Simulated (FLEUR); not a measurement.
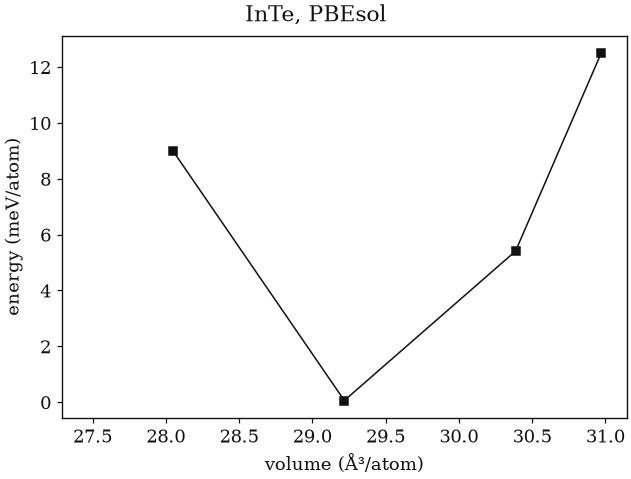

The plot gives the computed energy against volume for InTe, space group Fm-3m (No. 225).

Cell as given: a = 4.356 Å, b = 4.356 Å, c = 4.356 Å, α = 60.00°, β = 60.00°, γ = 60.00°; 2 atoms.

Method: all-electron LAPW DFT, no spin polarisation; energies at scaled volumes of the given cell, shape and fractions fixed, counted from the fit's minimum, third-order Birch-Murnaghan fit (FLEUR MaX-R8.1 (later development tree)). Level: PBEsol.

```tsv
setting	value
k mesh	8×8×8
occupations	Fermi–Dirac
smearing width	0.05 eV
potentials	all electron
program settings	basis FLAPW, kmax 4.1 1/bohr
```

The point at volume 27.46 Å³/atom is left out of the plot. What does the calculation give there?

```
volume (Å³/atom)  energy (meV/atom)
           27.46              20.01
```
